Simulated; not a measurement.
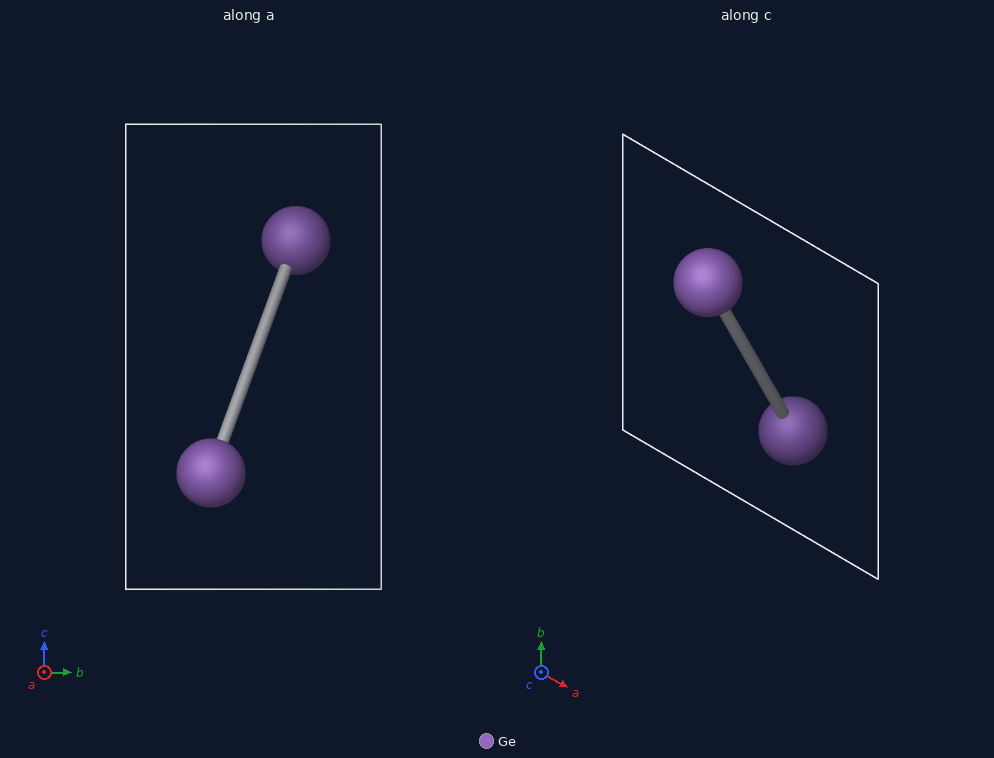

A ball-and-stick picture of a crystal structure, seen along the a axis and along the c axis. The parallelepiped is the simulation cell.

Here is the input:
```yaml
crystal:
  lattice:
    - [1.4954931896, -2.607663058, 0.0]
    - [1.4954931896, 2.607663058, 0.0]
    - [0.0, 0.0, 4.72759579]
  atoms:
    - { symbol: Ge, position: [0.66655337, 0.33344663, 0.25] }
    - { symbol: Ge, position: [0.33344663, 0.66655337, 0.75] }
basis:
  ecutwfc: 420
kpoints:
  mp_grid: { grid: [18, 18, 10] }
hamiltonian:
  xc: pbesol
scf:
  occupations: { method: gaussian, width: 0.15 }
output:
  forces: true
  stress: true
  eigenvalues: true
```
Run as:
```sh
dft run input.yaml --threads 1 --pin off --max-ram 2560MiB --backend cpu --events-out ev --progress --plain --runs-dir out
```

Results below were computed with an electronic-structure code, DFT PBEsol, scalar-relativistic, plane waves, PAW; the settings were a kinetic-energy cutoff of 420 eV, k-points on an 18×18×10 grid, Gaussian smearing of 0.15 eV, no spin polarisation.

### How large a gap does the method give, if there is one?

No gap: in this calculation bands cross the Fermi level.

### State the hydrostatic pressure.

The computed pressure is -0.3 GPa (stretched: it would shrink).

Its origin is a structure listed in the Materials Project. The cell was then strained or its atoms displaced on purpose. It was run through an electronic-structure code as a DFT input.

The PBEsol single point behind this (2 atoms in its input) needed 31 s of wall time on one thread of Intel Xeon at 2.5 GHz (Skylake/Cascade Lake), with a peak memory of 0.57 GiB. The host was shared, and the program was a development build.
